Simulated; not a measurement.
# Run report: VSi15C16, geometry relaxation (part 1 of 3)

The run: geometry relaxation of VSi15C16 (defect cell, 32 atoms in the cell). Method and program: DFT PBE, scalar-relativistic, plane waves, PAW, spin-polarised.

The structure derives from a Materials Project entry. It belongs to a series of runs on one base structure; here: V on a Si site (b), charge +0, atoms relaxed at the host's cell. Figures and captions count atoms from 1; the log counts them from 0 in places.

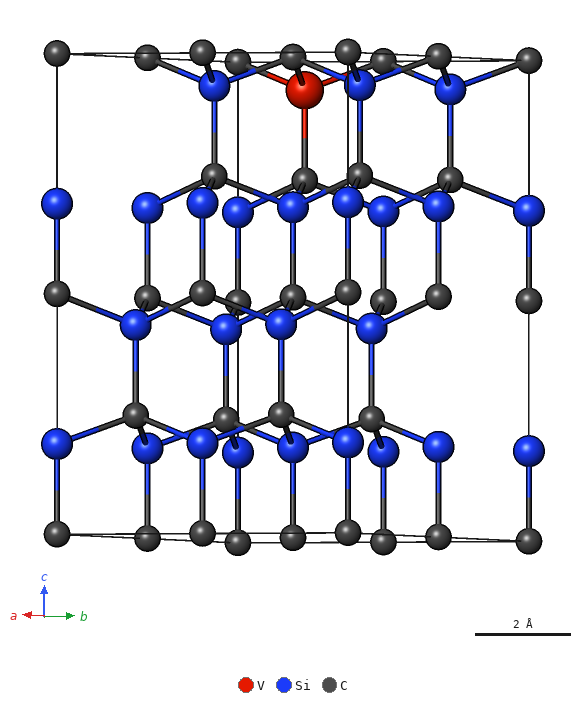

*The input geometry (ball-and-stick view of the cell of the calculation, seen at an oblique angle). An atom can appear more than once, as a periodic image.*

Near neighbours in the periodic cell (some may lie outside the picture): V has 4 C at 1.90 Å; Si has 4 C at 1.89 to 1.90 Å; C has 3 Si at 1.89 to 1.90 Å and 1 V at 1.90 Å; C has 4 Si at 1.89 to 1.90 Å.

**Key numbers**

- outcome: converged
- electrons treated: 137
- free energy: −16468.1093 eV
- Fermi energy: 10.939 eV
- gap on the k-point mesh: none (metallic)
- net moment of the cell: 1.00 μB
- integrated absolute moment: 1.20 μB
- final volume: 335.93 Å³
- largest force (length of the vector) at the end: 0.004 eV/Å
- hardware: 4 threads of Arm Neoverse V1, 24 GiB of memory available, shared host
- wall time: 34 s (CPU time 2.2 min)
- peak memory: 1.1 GiB

**Remarks**

The k-point mesh may be coarse for a cell of this size, so the results may not be converged.

**The input**
```yaml
crystal:
  lattice:
    - [-6.1882403622, 1.0e-10, 0.0]
    - [3.0941201811, -5.3591733584, 0.0]
    - [0.0, 0.0, 10.1293391982]
  atoms:
    - { symbol: V, position: [0.1666666667, 0.3333333333, 0.9378441878], spin: 2.0 }
    - { symbol: Si, position: [0.1666666667, 0.8333333333, 0.9378441878] }
    - { symbol: Si, position: [0.6666666667, 0.3333333333, 0.9378441878] }
    - { symbol: Si, position: [0.6666666667, 0.8333333333, 0.9378441878] }
    - { symbol: Si, position: [0.3333333333, 0.1666666667, 0.4378441878] }
    - { symbol: Si, position: [0.3333333333, 0.6666666667, 0.4378441878] }
    - { symbol: Si, position: [0.8333333333, 0.1666666667, 0.4378441878] }
    - { symbol: Si, position: [0.8333333333, 0.6666666667, 0.4378441878] }
    - { symbol: Si, position: [0.5, 0.5, 0.6878995565] }
    - { symbol: Si, position: [0.5, 1.0, 0.6878995565] }
    - { symbol: Si, position: [1.0, 0.5, 0.6878995565] }
    - { symbol: Si, position: [1.0, 1.0, 0.6878995565] }
    - { symbol: Si, position: [0.5, 0.5, 0.1878995565] }
    - { symbol: Si, position: [0.5, 1.0, 0.1878995565] }
    - { symbol: Si, position: [1.0, 0.5, 0.1878995565] }
    - { symbol: Si, position: [1.0, 1.0, 0.1878995565] }
    - { symbol: C, position: [0.1666666667, 0.3333333333, 0.7498074458] }
    - { symbol: C, position: [0.1666666667, 0.8333333333, 0.7498074458] }
    - { symbol: C, position: [0.6666666667, 0.3333333333, 0.7498074458] }
    - { symbol: C, position: [0.6666666667, 0.8333333333, 0.7498074458] }
    - { symbol: C, position: [0.3333333333, 0.1666666667, 0.2498074458] }
    - { symbol: C, position: [0.3333333333, 0.6666666667, 0.2498074458] }
    - { symbol: C, position: [0.8333333333, 0.1666666667, 0.2498074458] }
    - { symbol: C, position: [0.8333333333, 0.6666666667, 0.2498074458] }
    - { symbol: C, position: [0.0, 0.0, 0.5004478099] }
    - { symbol: C, position: [0.0, 0.5, 0.5004478099] }
    - { symbol: C, position: [0.5, 0.0, 0.5004478099] }
    - { symbol: C, position: [0.5, 0.5, 0.5004478099] }
    - { symbol: C, position: [0.0, 0.0, 0.0004478099] }
    - { symbol: C, position: [0.0, 0.5, 0.0004478099] }
    - { symbol: C, position: [0.5, 0.0, 0.0004478099] }
    - { symbol: C, position: [0.5, 0.5, 0.0004478099] }
  host:
    lattice:
      - [3.0941201811, 0.0, 0.0]
      - [-1.5470600905, 2.6795866792, 0.0]
      - [0.0, 0.0, 10.1293391982]
    atoms:
      - { symbol: Si, position: [0.6666666667, 0.3333333333, 0.9378441878] }
      - { symbol: Si, position: [0.3333333333, 0.6666666667, 0.4378441878] }
      - { symbol: Si, position: [0.0, 0.0, 0.6878995565] }
      - { symbol: Si, position: [0.0, 0.0, 0.1878995565] }
      - { symbol: C, position: [0.6666666667, 0.3333333333, 0.7498074458] }
      - { symbol: C, position: [0.3333333333, 0.6666666667, 0.2498074458] }
      - { symbol: C, position: [0.0, 0.0, 0.5004478099] }
      - { symbol: C, position: [0.0, 0.0, 0.0004478099] }
basis:
  ecutwfc: 420
  xc_grid: 2
kpoints:
  mp_grid: { grid: [2, 2, 2], shift: [0.0, 0.0, 0.0] }
hamiltonian:
  xc: pbe
scf:
  occupations: { method: gaussian, width: 0.01 }
output:
  forces: true
  stress: false
  eigenvalues: true
  populations: true
  charged_corrections:
    defect_position: [0.16666667, 0.33333333, 0.93784419]
    epsilon: [[10.3445, 0.0, 0.0], [0.0, 10.3445, 0.0], [0.0, 0.0, 11.0257]]
  write_density: true
  write_potential: true
  elf: true
  volumetric_format: npy
magnetization:
  spin_polarized: true
relax:
  adjacent_minimum: "off"
  f_tol: 0.025
  max_steps: 45
```

Run as:
```bash
dft run input.yaml --threads 4 --pin off --max-ram 10240MiB --backend cpu --events-out ev --progress --plain --runs-dir out
```

**The program's output**
```
Engine: dft, aarch64-unknown-linux-gnu
Pseudopotentials: kind: paw
Pseudopotential: V, paw, valence charge 13, recommended cutoff 420 eV (normal), V.paw
Pseudopotential: Si, paw, valence charge 4, recommended cutoff 420 eV (normal), Si.paw
Pseudopotential: C, paw, valence charge 4, recommended cutoff 420 eV (normal), C.paw
Functional definition: PBE
  parameter kappa = 0.804
  parameter beta = 0.06672455060314922
  exchange = pbe_x(kappa = kappa, mu = beta*pi^2/3)
  correlation = pbe_c(beta = beta)
Crystal: 32 atoms, lattice volume = 335.928 Å³
Basis set: ecut = 420 eV, 6603 PW (Γ), exchange–correlation on 90×90×144 points (8 copies of the dense FFT grid, shifted against one another)
Bands: 102, of which v1, the nominal top of the filled ones, is band 69 counted from 1 (68 counted from 0)
Symmetry: 6 space group operations
Space group: P3m1 (ITA 156), of the structure as read, at distance tolerance 7.0e-5 Å
Magnetic group: BNS 156.49 (UNI 1279), of the structure as read, at distance tolerance 7.0e-5 Å
k-points: 4 of 8
Non-local potential: V, projectors of the file, l = 0: 3, l = 1: 2, l = 2: 3, l = 3: 1
Non-local potential: Si, projectors of the file, l = 0: 2, l = 1: 2, l = 2: 2
Non-local potential: C, projectors of the file, l = 0: 2, l = 1: 2, l = 2: 1
PAW form: soft (Blöchl's): semilocal exchange-correlation on the pseudo side does not see the compensation charge
PAW one-centre angular grid: V, 590 points (default); XC on 64 Gauss nodes
PAW one-centre angular grid: Si, 110 points (default); XC on 64 Gauss nodes
PAW one-centre angular grid: C, 110 points (default); XC on 64 Gauss nodes
Initial density: superposition of atomic densities (chi_scale 0.1, normalization cell, long waves kept (reshape's long-wave potential 0.39 eV rms))
Starting moments: Σ|m| = 2 μB on 1 of 32 sites
Initial wavefunctions: pseudopotential atomic-orbital guess
Functional: x = pbe(κ = 0.804, μ = 0.2195149727645171), c = pbe(β = 0.06672455060314922)
SCF iter   1: F=—  HF=-16496.601554 eV  |F-HF|=—  |Δ(HF+E_count)|=         —  Δρ=7.71e-2 (↑7.53e-2 ↓7.71e-2)  dr2=9.77e1  dr2_m=3.54e-1  M=1.000 μB ∫|m|=1.535 μB  β_m=0.30  ethr=3.10e-3  ⟨swp⟩=5.9  Hψ=3550  notcnv=0  defer=81
Mixer restart at iter 1: flushing history
preconditioner: auto → Resta (q_TF=auto, 2.349 Å⁻¹)  ε∞=4.6  [insulator: Δε(μ)=0.017 eV  Ē_g=12.177 eV  σ=0.010 eV  W_gap=0.63  n_scr=72 (ndim 8)  ℏωp=23.0 eV  f_vac=0.000  D(μ)=21.18/eV (n_scr^D=232)  ε∞_Penn≈4.6]
spin=Collinear: Resta preconditioning applied to the charge; magnetization (m = ρ↑ − ρ↓) channel mixes plain (no charge-response kernel on spin).
SCF iter   2: F=—  HF=-16475.808944 eV  |F-HF|=—  |Δ(HF+E_count)|=    2.08e1  Δρ=4.40e-2 (↑4.14e-2 ↓4.40e-2)  dr2=3.12e1  dr2_m=1.79e-1  M=1.000 μB ∫|m|=1.533 μB  β_m=0.48  ethr=3.10e-3  ⟨swp⟩=3.0  Hψ=1534  notcnv=0  defer=220
SCF iter   3: F=—  HF=-16467.904170 eV  |F-HF|=—  |Δ(HF+E_count)|=    7.90e0  Δρ=1.23e-2 (↑1.23e-2 ↓1.23e-2)  dr2=1.22e0  dr2_m=7.15e-2  M=1.000 μB ∫|m|=1.401 μB  β_m=0.64  ethr=3.10e-3  ⟨swp⟩=3.2  Hψ=1422  notcnv=0  defer=220
SCF iter   4: F=—  HF=-16467.857807 eV  |F-HF|=—  |Δ(HF+E_count)|=   4.64e-2  Δρ=4.89e-3 (↑3.11e-3 ↓4.89e-3)  dr2=1.92e-1  dr2_m=9.08e-3  M=1.000 μB ∫|m|=1.299 μB  β_m=0.67  ethr=8.89e-4  ⟨swp⟩=2.2  Hψ=1001  notcnv=0  defer=220
SCF iter   5: F=—  HF=-16467.879793 eV  |F-HF|=—  |Δ(HF+E_count)|=         —  Δρ=2.78e-3 (↑2.78e-3 ↓9.49e-4)  dr2=2.18e-2  dr2_m=8.42e-3  M=1.000 μB ∫|m|=1.197 μB  β_m=0.67  ethr=1.40e-4  ⟨swp⟩=2.8  Hψ=1438  notcnv=0  defer=220
SCF iter   6: F=—  HF=-16467.888389 eV  |F-HF|=—  |Δ(HF+E_count)|=   8.60e-3  Δρ=9.57e-4 (↑9.57e-4 ↓4.19e-4)  dr2=3.94e-3  dr2_m=9.20e-4  M=1.000 μB ∫|m|=1.182 μB  β_m=0.83  ethr=1.59e-5  ⟨swp⟩=2.6  Hψ=1474  notcnv=0  defer=220
SCF iter   7: F=—  HF=-16467.889016 eV  |F-HF|=—  |Δ(HF+E_count)|=   6.26e-4  Δρ=1.27e-4 (↑1.27e-4 ↓1.09e-4)  dr2=1.64e-4  dr2_m=1.86e-5  M=1.000 μB ∫|m|=1.170 μB  β_m=0.82  ethr=2.87e-6  ⟨swp⟩=2.2  Hψ=1224  notcnv=0  defer=220
SCF iter   8: F=—  HF=-16467.889065 eV  |F-HF|=—  |Δ(HF+E_count)|=   4.92e-5  Δρ=7.93e-5 (↑7.23e-5 ↓7.93e-5)  dr2=9.32e-5  dr2_m=1.33e-6  M=1.000 μB ∫|m|=1.168 μB  β_m=0.91  ethr=1.20e-7  ⟨swp⟩=2.1  Hψ=1350  notcnv=0  defer=220
SCF iter   9: F=—  HF=-16467.889087 eV  |F-HF|=—  |Δ(HF+E_count)|=   2.23e-5  Δρ=1.59e-5 (↑1.44e-5 ↓1.59e-5)  dr2=4.90e-6  dr2_m=1.77e-7  M=1.000 μB ∫|m|=1.167 μB  β_m=0.91  ethr=6.81e-8  ⟨swp⟩=2.0  Hψ=1356  notcnv=0  defer=220
SCF iter  10: F=-16467.889085 eV  HF=-16467.889088 eV  |F-HF|=2.36e-6  |Δ(HF+E_count)|=   3.27e-7  Δρ=1.50e-5 (↑1.50e-5 ↓9.35e-6)  dr2=2.72e-6  dr2_m=3.28e-8  M=1.000 μB ∫|m|=1.167 μB  ethr=3.58e-9  ⟨swp⟩=17.6  Hψ=7514  notcnv=0
SCF 1 converged in 10 iterations: F = -16467.889085 eV  dr2 = 2.72e-6
  greatest PAW one-centre occupation: 1.000 electrons in one spin orbital (limit 2), on the V atom at site 0 (counted from 0), in its partial waves of l = 0
relax step   1: F+E_penalty+E_count = -16467.88908514 eV  Δ(F+E_penalty+E_count) = +0.000e0 eV  max|allowed force component| = 1.598e0 eV/Å  Δτ_max = 0.0000 Å  (10 SCF iters, dr2 threshold 1.56e-5 eV, accepted)
Initial density: handed on by an earlier stage of this run
Starting moments: Σ|m| = 2 μB on 1 of 32 sites; this step starts from the density that it was given
Initial wavefunctions: those handed on with the density
iter 1 solved again at ethr=5.85e-5 eV; its pass at ethr=3.10e-3 eV (dr2=8.01e-2 eV) is discarded
SCF iter   1: F=—  HF=-16468.084985 eV  |F-HF|=—  |Δ(HF+E_count)|=         —  Δρ=2.62e-3 (↑2.41e-3 ↓2.62e-3)  dr2=8.30e-2  dr2_m=6.14e-3  M=1.000 μB ∫|m|=1.187 μB  β_m=0.30  ethr=5.85e-5  ⟨swp⟩=2.0  Hψ=2192  notcnv=0  defer=221
preconditioner: auto → Resta (q_TF=auto, 2.349 Å⁻¹)  ε∞=5.1  [insulator: Δε(μ)=0.105 eV  Ē_g=11.347 eV  σ=0.010 eV  W_gap=0.67  n_scr=72 (ndim 8)  ℏωp=23.0 eV  f_vac=0.000  D(μ)=19.28/eV (n_scr^D=196)  ε∞_Penn≈5.1]
spin=Collinear: Resta preconditioning applied to the charge; magnetization (m = ρ↑ − ρ↓) channel mixes plain (no charge-response kernel on spin).
SCF iter   2: F=—  HF=-16468.078861 eV  |F-HF|=—  |Δ(HF+E_count)|=   6.12e-3  Δρ=1.83e-3 (↑1.64e-3 ↓1.83e-3)  dr2=3.96e-2  dr2_m=3.14e-3  M=1.000 μB ∫|m|=1.186 μB  β_m=0.62  ethr=5.85e-5  ⟨swp⟩=1.8  Hψ=842  notcnv=0  defer=221
SCF iter   3: F=—  HF=-16468.076411 eV  |F-HF|=—  |Δ(HF+E_count)|=   2.45e-3  Δρ=2.98e-4 (↑2.98e-4 ↓2.45e-4)  dr2=6.41e-4  dr2_m=4.78e-5  M=1.000 μB ∫|m|=1.187 μB  β_m=0.61  ethr=2.89e-5  ⟨swp⟩=2.5  Hψ=1266  notcnv=0  defer=221
SCF iter   4: F=—  HF=-16468.076293 eV  |F-HF|=—  |Δ(HF+E_count)|=   1.18e-4  Δρ=1.04e-4 (↑8.96e-5 ↓1.04e-4)  dr2=1.09e-4  dr2_m=3.30e-6  M=1.000 μB ∫|m|=1.187 μB  β_m=0.72  ethr=4.68e-7  ⟨swp⟩=2.0  Hψ=1427  notcnv=0  defer=221
SCF iter   5: F=—  HF=-16468.076289 eV  |F-HF|=—  |Δ(HF+E_count)|=   3.64e-6  Δρ=7.50e-5 (↑7.50e-5 ↓4.22e-5)  dr2=4.78e-5  dr2_m=1.17e-6  M=1.000 μB ∫|m|=1.187 μB  β_m=0.64  ethr=7.94e-8  ⟨swp⟩=2.0  Hψ=1360  notcnv=0  defer=221
SCF iter   6: F=-16468.076283 eV  HF=-16468.076297 eV  |F-HF|=1.32e-5  |Δ(HF+E_count)|=   7.62e-6  Δρ=3.21e-5 (↑3.21e-5 ↓2.17e-5)  dr2=1.64e-5  dr2_m=1.15e-7  M=1.000 μB ∫|m|=1.187 μB  ethr=3.49e-8  ⟨swp⟩=15.4  Hψ=7064  notcnv=0
SCF 2 converged in 6 iterations: F = -16468.076283 eV  dr2 = 1.64e-5
relax step   2: F+E_penalty+E_count = -16468.07628335 eV  Δ(F+E_penalty+E_count) = -1.872e-1 eV  max|allowed force component| = 6.566e-1 eV/Å  Δτ_max = 0.0593 Å  (6 SCF iters, dr2 threshold 1.00e-4 eV, accepted)
SCF iter   1: F=—  HF=-16468.110351 eV  |F-HF|=—  |Δ(HF+E_count)|=         —  Δρ=1.51e-3 (↑1.51e-3 ↓1.39e-3)  dr2=2.21e-2  dr2_m=1.78e-3  M=1.000 μB ∫|m|=1.204 μB  β_m=0.65  ethr=1.56e-4  ⟨swp⟩=3.0  Hψ=1380  notcnv=0  defer=220
preconditioner: auto → Resta (q_TF=auto, 2.349 Å⁻¹)  ε∞=5.1  [insulator: Δε(μ)=0.100 eV  Ē_g=11.332 eV  σ=0.010 eV  W_gap=0.67  n_scr=72 (ndim 8)  ℏωp=23.0 eV  f_vac=0.000  D(μ)=19.28/eV (n_scr^D=196)  ε∞_Penn≈5.1]
spin=Collinear: Resta preconditioning applied to the charge; magnetization (m = ρ↑ − ρ↓) channel mixes plain (no charge-response kernel on spin).
SCF iter   2: F=—  HF=-16468.104168 eV  |F-HF|=—  |Δ(HF+E_count)|=   6.18e-3  Δρ=5.36e-4 (↑4.81e-4 ↓5.36e-4)  dr2=3.81e-3  dr2_m=1.94e-4  M=1.000 μB ∫|m|=1.200 μB  β_m=0.56  ethr=1.61e-5  ⟨swp⟩=2.0  Hψ=1357  notcnv=0  defer=220
SCF iter   3: F=—  HF=-16468.106782 eV  |F-HF|=—  |Δ(HF+E_count)|=   2.61e-3  Δρ=2.38e-4 (↑1.75e-4 ↓2.38e-4)  dr2=1.07e-3  dr2_m=2.94e-5  M=1.000 μB ∫|m|=1.201 μB  β_m=0.73  ethr=2.78e-6  ⟨swp⟩=2.1  Hψ=1405  notcnv=0  defer=220
SCF iter   4: F=—  HF=-16468.108136 eV  |F-HF|=—  |Δ(HF+E_count)|=   1.35e-3  Δρ=1.05e-4 (↑9.50e-5 ↓1.05e-4)  dr2=3.02e-4  dr2_m=5.87e-7  M=1.000 μB ∫|m|=1.201 μB  β_m=0.86  ethr=7.84e-7  ⟨swp⟩=2.0  Hψ=1404  notcnv=0  defer=220
SCF iter   5: F=—  HF=-16468.108213 eV  |F-HF|=—  |Δ(HF+E_count)|=   7.69e-5  Δρ=4.22e-5 (↑4.22e-5 ↓3.51e-5)  dr2=2.22e-5  dr2_m=2.57e-7  M=1.000 μB ∫|m|=1.201 μB  β_m=0.87  ethr=2.21e-7  ⟨swp⟩=2.4  Hψ=1416  notcnv=0  defer=220
SCF iter   6: F=—  HF=-16468.108233 eV  |F-HF|=—  |Δ(HF+E_count)|=   2.07e-5  Δρ=2.76e-5 (↑2.76e-5 ↓1.52e-5)  dr2=6.53e-6  dr2_m=1.57e-7  M=1.000 μB ∫|m|=1.201 μB  β_m=0.89  ethr=1.62e-8  ⟨swp⟩=2.0  Hψ=1213  notcnv=0  defer=220
SCF iter   7: F=-16468.108241 eV  HF=-16468.108242 eV  |F-HF|=1.26e-6  |Δ(HF+E_count)|=   8.73e-6  Δρ=9.86e-6 (↑9.86e-6 ↓5.73e-6)  dr2=1.39e-6  dr2_m=1.64e-8  M=1.000 μB ∫|m|=1.201 μB  ethr=4.76e-9  ⟨swp⟩=14.6  Hψ=6877  notcnv=0
SCF 3 converged in 7 iterations: F = -16468.108241 eV  dr2 = 1.39e-6
relax step   3: F+E_penalty+E_count = -16468.10824080 eV  Δ(F+E_penalty+E_count) = -3.196e-2 eV  max|allowed force component| = 9.324e-2 eV/Å  Δτ_max = 0.0330 Å  (7 SCF iters, dr2 threshold 2.69e-5 eV, accepted)
SCF iter   1: F=—  HF=-16468.109190 eV  |F-HF|=—  |Δ(HF+E_count)|=         —  Δρ=1.98e-4 (↑1.98e-4 ↓1.94e-4)  dr2=5.53e-4  dr2_m=9.75e-6  M=1.000 μB ∫|m|=1.203 μB  β_m=0.65  ethr=4.08e-6  ⟨swp⟩=2.1  Hψ=1475  notcnv=0  defer=220
preconditioner: auto → Resta (q_TF=auto, 2.349 Å⁻¹)  ε∞=5.1  [insulator: Δε(μ)=0.101 eV  Ē_g=11.332 eV  σ=0.010 eV  W_gap=0.67  n_scr=72 (ndim 8)  ℏωp=23.0 eV  f_vac=0.000  D(μ)=19.28/eV (n_scr^D=196)  ε∞_Penn≈5.1]
spin=Collinear: Resta preconditioning applied to the charge; magnetization (m = ρ↑ − ρ↓) channel mixes plain (no charge-response kernel on spin).
SCF iter   2: F=—  HF=-16468.109207 eV  |F-HF|=—  |Δ(HF+E_count)|=   1.79e-5  Δρ=6.86e-5 (↑6.00e-5 ↓6.86e-5)  dr2=9.43e-5  dr2_m=7.64e-7  M=1.000 μB ∫|m|=1.203 μB  β_m=0.62  ethr=4.04e-7  ⟨swp⟩=2.2  Hψ=1269  notcnv=0  defer=220
SCF iter   3: F=—  HF=-16468.109212 eV  |F-HF|=—  |Δ(HF+E_count)|=   4.79e-6  Δρ=2.20e-5 (↑1.94e-5 ↓2.20e-5)  dr2=1.24e-5  dr2_m=1.26e-7  M=1.000 μB ∫|m|=1.203 μB  β_m=0.75  ethr=6.89e-8  ⟨swp⟩=2.0  Hψ=1093  notcnv=0  defer=220
SCF iter   4: F=—  HF=-16468.109213 eV  |F-HF|=—  |Δ(HF+E_count)|=   4.79e-7  Δρ=7.87e-6 (↑6.98e-6 ↓7.87e-6)  dr2=1.70e-6  dr2_m=6.28e-9  M=1.000 μB ∫|m|=1.203 μB  β_m=0.84  ethr=9.05e-9  ⟨swp⟩=2.0  Hψ=1129  notcnv=0  defer=220
SCF iter   5: F=—  HF=-16468.109212 eV  |F-HF|=—  |Δ(HF+E_count)|=   6.19e-7  Δρ=4.79e-6 (↑4.79e-6 ↓2.85e-6)  dr2=1.95e-7  dr2_m=4.21e-9  M=1.000 μB ∫|m|=1.203 μB  β_m=0.92  ethr=1.24e-9  ⟨swp⟩=2.0  Hψ=1366  notcnv=0  defer=220
SCF iter   6: F=—  HF=-16468.109212 eV  |F-HF|=—  |Δ(HF+E_count)|=   2.69e-7  Δρ=1.63e-6 (↑1.63e-6 ↓1.28e-6)  dr2=4.75e-8  dr2_m=3.15e-10  M=1.000 μB ∫|m|=1.203 μB  β_m=0.96  ethr=1.42e-10  ⟨swp⟩=2.0  Hψ=1364  notcnv=0  defer=220
SCF iter   7: F=—  HF=-16468.109212 eV  |F-HF|=—  |Δ(HF+E_count)|=   3.39e-8  Δρ=8.69e-7 (↑8.69e-7 ↓5.77e-7)  dr2=9.59e-9  dr2_m=7.74e-11  M=1.000 μB ∫|m|=1.203 μB  β_m=0.98  ethr=3.47e-11  ⟨swp⟩=2.0  Hψ=1133  notcnv=0  defer=220
SCF iter   8: F=-16468.109212 eV  HF=-16468.109212 eV  |F-HF|=5.86e-10  |Δ(HF+E_count)|=   6.56e-9  Δρ=2.62e-7 (↑2.62e-7 ↓1.95e-7)  dr2=6.97e-10  dr2_m=6.72e-12  M=1.000 μB ∫|m|=1.203 μB  ethr=7.00e-12  ⟨swp⟩=11.2  Hψ=5496  notcnv=0
SCF 4 converged in 8 iterations: F = -16468.109212 eV  dr2 = 6.97e-10
relax step   4: F+E_penalty+E_count = -16468.10921237 eV  Δ(F+E_penalty+E_count) = -9.716e-4 eV  max|allowed force component| = 3.192e-2 eV/Å  Δτ_max = 0.0025 Å  (8 SCF iters, accepted)
```
